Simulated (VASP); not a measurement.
System: PbF₂, space group Pnma (No. 62), 12 atoms in the cell.

```
Pb F
1.0
     6.56359    0.00000    0.00000
     0.00000    3.94133    0.00000
     0.00000    0.00000    7.80503
Pb F
4 8
Direct
  0.74271 0.75000 0.09818
  0.25729 0.25000 0.90182
  0.75729 0.25000 0.59818
  0.24271 0.75000 0.40182
  0.14157 0.75000 0.07166
  0.85843 0.25000 0.92834
  0.35843 0.25000 0.57166
  0.64157 0.75000 0.42834
  0.51659 0.75000 0.85227
  0.48341 0.25000 0.14773
  0.98341 0.25000 0.35227
  0.01659 0.75000 0.64773
```

Method: PBE, VASP PAW PBE potentials, release 64 (Pb_d, F), no spin polarisation, no spin-orbit coupling, 4×8×4 k mesh, 520 eV cutoff, Gaussian smearing of 0.03 eV (VASP).

What will the density of states look like?

There is a gap; over the k points computed it is 4.41 eV (indirect; the smallest direct gap on the k mesh is 4.58 eV). Within the window shown, the tallest peak of the filled states lies 1.8 eV under the valence-band top, at about 28 states per eV and cell.

Spin-orbit coupling is left out, which matters for Pb. The cell was derived from a database entry in an earlier step, so it needn't be the measured one.

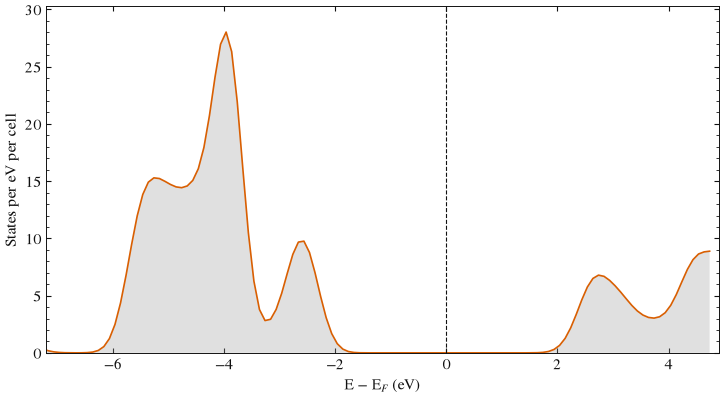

Density of states. Energies are counted from the Fermi level, put mid-gap where there is a gap. The DOS curve is built from the levels of the k mesh with Gaussians 0.55 eV wide, which also blur the band edges; ripples of that width can come from the mesh.

Run time: the PBE band structure behind this (12 atoms in its input) took 5.8 min of wall time on 4 MPI ranks of Intel Xeon 6975P-C (Granite Rapids). The command was `mpirun -np 4 vasp_std > vasp.out`. The host was shared with other jobs.
